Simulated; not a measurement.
System: Ta₂O₅, space group Pmmm (No. 47).

Structure:
```xyz
7
Lattice="3.6700 0.0000 0.0000 0.0000 3.8591 0.0000 0.0000 0.0000 6.4335" Properties=species:S:1:pos:R:3 pbc="T T T"
Ta    1.8350    0.0000    3.2167
Ta    0.0000    0.0000    0.0000
O     1.8350    1.9295    3.2167
O     0.0000    0.0000    4.3699
O     0.0000    1.9295    0.0000
O     1.8350    0.0000    0.0000
O     0.0000    0.0000    2.0635
```

Displacement pattern for amplitude 1 (x, y, z for each atom, in the order of the cell):
```json
{"atom": "Ta1", "x": "0.00", "y": "0.00", "z": "-0.05"}
{"atom": "Ta2", "x": "0.00", "y": "0.00", "z": "-0.06"}
{"atom": "O3", "x": "0.00", "y": "0.00", "z": "0.08"}
{"atom": "O4", "x": "0.00", "y": "0.00", "z": "0.16"}
{"atom": "O5", "x": "0.00", "y": "0.00", "z": "-0.11"}
{"atom": "O6", "x": "0.00", "y": "0.00", "z": "1.00"}
{"atom": "O7", "x": "0.00", "y": "0.00", "z": "0.16"}
```

Method: a normal mode of the cell frozen into a crystal at growing amplitude, by plane-wave density functional theory with PAW datasets, free energies less that of the undisturbed cell; scalar-relativistic. Level: PBEsol, no spin polarisation.

wave cutoff 420 eV; k mesh 10×10×6; occupations Gaussian; smearing width 0.03 eV; k shift (0, 0, 0) (mesh steps); start relaxed.

The points at mode amplitude −0.195, −0.065, 0.13 and 0.26 follow from computed ones by symmetry.

Describe the result: the energy change against mode amplitude. The mode amplitude takes the values −0.2600, −0.1950, −0.1300, −0.0650, 0.0000, 0.0325, 0.0650, 0.0975, 0.1300, 0.1625, 0.1950, 0.2275, 0.2600 Å.

The energy falls on both sides, so the starting structure is a maximum along this path and is unstable to this distortion. The energy change is −248.8 meV/cell at mode amplitude −0.2600 Å and −248.8 meV/cell at 0.2600 Å; the lowest computed point is at mode amplitude −0.2600 Å (−248.8 meV/cell), at the edge of the range, so the minimum may lie beyond it; the curve passes over a maximum at 0.0000 Å (0.0 meV/cell). The harmonic force constant k (E = k x²/2 near the start) is −10.4 eV/Å². The phonon wavenumber is −394 cm⁻¹.

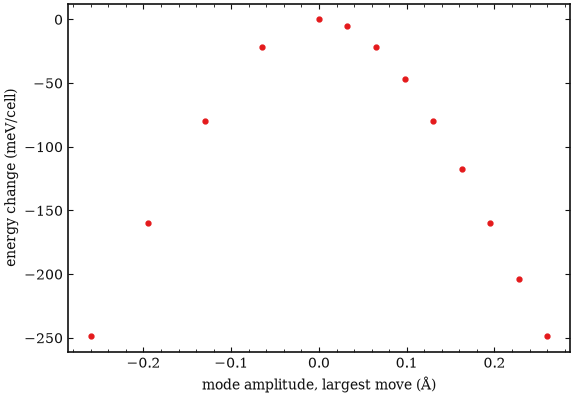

Timing: 9 of the runs behind this (PBEsol single point; inputs of 7 atoms) took 6.9 to 34 s of wall time each (median 29 s), on 2 threads of Intel Xeon 6975P-C (Granite Rapids) or Intel Xeon Platinum 8259CL (Skylake/Cascade Lake). Launch command: `dft run input.yaml --threads 2 --pin off --max-ram 5120MiB --backend cpu --events-out ev --progress --plain --runs-dir out`. The hosts were shared with other jobs. The program was a development build.
